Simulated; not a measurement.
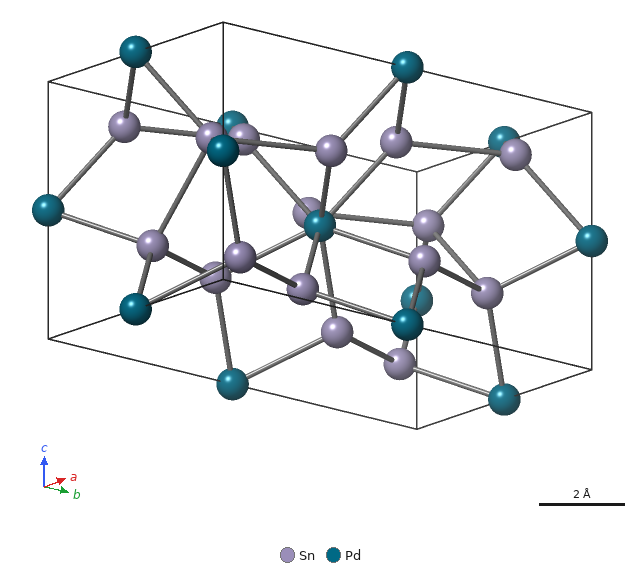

Normal modes of a crystal of Sn₄Pd, at the zone centre. The picture is a ball-and-stick view of the conventional cell (2 times the calculation's cell), seen from a free direction. Lengths and directions refer to the drawn axes.

Theory: DFT LDA, scalar-relativistic, plane waves, PAW.

Input
```yaml
crystal:
  lattice:
    - [3.1834597092, -5.6937209592, 0.0]
    - [3.1834597092, 5.6937209592, 0.0]
    - [0.0, 0.0, 6.3300253039]
  atoms:
    - { symbol: Sn, position: [0.957514788, 0.7043670342, 0.8300148528] }
    - { symbol: Sn, position: [0.042485212, 0.2956329658, 0.8300148528] }
    - { symbol: Sn, position: [0.7043670342, 0.957514788, 0.1699851472] }
    - { symbol: Sn, position: [0.2956329658, 0.042485212, 0.1699851472] }
    - { symbol: Sn, position: [0.542485212, 0.7956329658, 0.6699851472] }
    - { symbol: Sn, position: [0.457514788, 0.2043670342, 0.6699851472] }
    - { symbol: Sn, position: [0.7956329658, 0.542485212, 0.3300148528] }
    - { symbol: Sn, position: [0.2043670342, 0.457514788, 0.3300148528] }
    - { symbol: Pd, position: [0.5, 0.5, 0.0] }
    - { symbol: Pd, position: [0.0, 0.0, 0.5] }
basis:
  ecutwfc: 420
kpoints:
  mp_grid: { grid: [6, 6, 6] }
hamiltonian:
  xc: lda
scf:
  occupations: { method: fermi_dirac, width: 0.15 }
output:
  eigenvalues: true
phonons:
  method: dfpt
  eigenvectors: true
```

Command:
```bash
dft run input.yaml --threads 2 --pin off --max-ram 6144MiB --backend cpu --events-out ev --progress --plain --runs-dir out
```

The frequencies depend somewhat on the k-mesh and the smearing.

### List the optical modes.

The calculation's cell holds 10 atoms, so there are 27 optical modes, in 27 levels. The optical modes span 4B₃g + 3B₃u + 4B₁g + 4B₂g + 3B₂u + 3B₁u + 3A_g + 3A_u. No level is unstable.

```json
{"level": "1", "symmetry": "B₃g", "frequency (cm⁻¹)": "44", "activity": "Raman-active"}
{"level": "2", "symmetry": "B₃u", "frequency (cm⁻¹)": "60", "activity": "infrared-active"}
{"level": "3", "symmetry": "B₁g", "frequency (cm⁻¹)": "63", "activity": "Raman-active"}
{"level": "4", "symmetry": "B₂g", "frequency (cm⁻¹)": "70", "activity": "Raman-active"}
{"level": "5", "symmetry": "B₂g", "frequency (cm⁻¹)": "77", "activity": "Raman-active"}
{"level": "6", "symmetry": "B₂u", "frequency (cm⁻¹)": "80", "activity": "infrared-active"}
{"level": "7", "symmetry": "B₃u", "frequency (cm⁻¹)": "81", "activity": "infrared-active"}
{"level": "8", "symmetry": "B₁u", "frequency (cm⁻¹)": "83", "activity": "infrared-active"}
{"level": "9", "symmetry": "A_g", "frequency (cm⁻¹)": "85", "activity": "Raman-active"}
{"level": "10", "symmetry": "B₂u", "frequency (cm⁻¹)": "85", "activity": "infrared-active"}
{"level": "11", "symmetry": "B₃g", "frequency (cm⁻¹)": "88", "activity": "Raman-active"}
{"level": "12", "symmetry": "B₁g", "frequency (cm⁻¹)": "98", "activity": "Raman-active"}
{"level": "13", "symmetry": "B₃g", "frequency (cm⁻¹)": "98", "activity": "Raman-active"}
{"level": "14", "symmetry": "A_u", "frequency (cm⁻¹)": "100", "activity": "silent"}
{"level": "15", "symmetry": "A_g", "frequency (cm⁻¹)": "100", "activity": "Raman-active"}
{"level": "16", "symmetry": "B₁g", "frequency (cm⁻¹)": "117", "activity": "Raman-active"}
{"level": "17", "symmetry": "B₁u", "frequency (cm⁻¹)": "119", "activity": "infrared-active"}
{"level": "18", "symmetry": "B₂g", "frequency (cm⁻¹)": "137", "activity": "Raman-active"}
{"level": "19", "symmetry": "B₂u", "frequency (cm⁻¹)": "139", "activity": "infrared-active"}
{"level": "20", "symmetry": "A_u", "frequency (cm⁻¹)": "140", "activity": "silent"}
{"level": "21", "symmetry": "A_g", "frequency (cm⁻¹)": "144", "activity": "Raman-active"}
{"level": "22", "symmetry": "A_u", "frequency (cm⁻¹)": "146", "activity": "silent"}
{"level": "23", "symmetry": "B₂g", "frequency (cm⁻¹)": "154", "activity": "Raman-active"}
{"level": "24", "symmetry": "B₃g", "frequency (cm⁻¹)": "156", "activity": "Raman-active"}
{"level": "25", "symmetry": "B₃u", "frequency (cm⁻¹)": "160", "activity": "infrared-active"}
{"level": "26", "symmetry": "B₁u", "frequency (cm⁻¹)": "166", "activity": "infrared-active"}
{"level": "27", "symmetry": "B₁g", "frequency (cm⁻¹)": "169", "activity": "Raman-active"}
```

The crystal is a metal, so free carriers screen the infrared response.

The modes drawn as arrows, 6 of the levels:

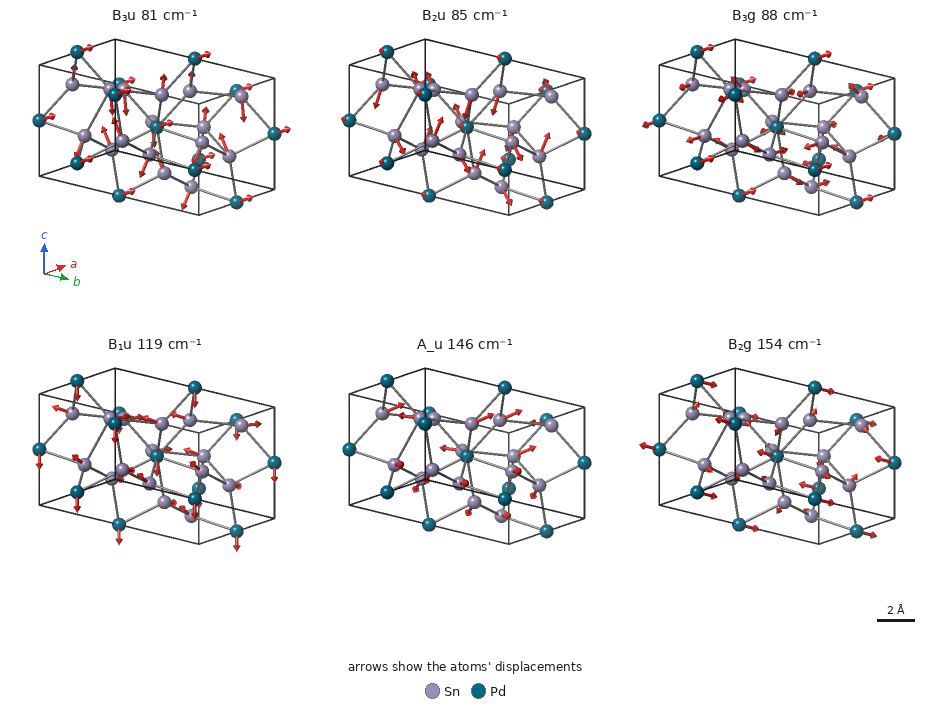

Time and hardware: the LDA phonon run behind this took 26 min (wall time) on 2 threads of Intel Xeon 6975P-C (Granite Rapids), with a peak memory of 5.1 GiB. The host was shared, and the program was a development build.
